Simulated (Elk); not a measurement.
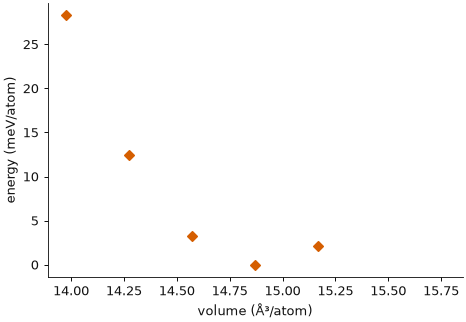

The figure shows the energy against volume for TiS, space group P-6m2 (No. 187).

Cell as given: a = 3.267 Å, b = 3.267 Å, c = 3.217 Å, α = 90.00°, β = 90.00°, γ = 120.00°; 2 atoms.

How it was computed, with Elk 11.2.3 (patched build): all-electron LAPW DFT, no spin polarisation; energies at scaled volumes of the given cell, shape and fractions fixed, counted from the fit's minimum, third-order Birch-Murnaghan fit. Level: PBE.

k mesh 9×9×8; occupations Fermi–Dirac; smearing width 0.05 eV; potentials APW+lo converged; program settings rgkmax 10.

The points at volume 15.46 Å³/atom and 15.76 Å³/atom are left out of the plot. What values does the calculation give there?

```
volume (Å³/atom)  energy (meV/atom)
           15.46               9.04
           15.76              20.26
```

Limits of the calculation: shape and atomic fractions are frozen while scaling, which makes layered, chain and framework solids too stiff.

Timing: the PBE single point behind this (2 atoms in its input) needed 11 min (wall time) on 4 threads of Arm Neoverse V1. The command was `OMP_NUM_THREADS=4 elk`. The host was shared, so the time is rough.
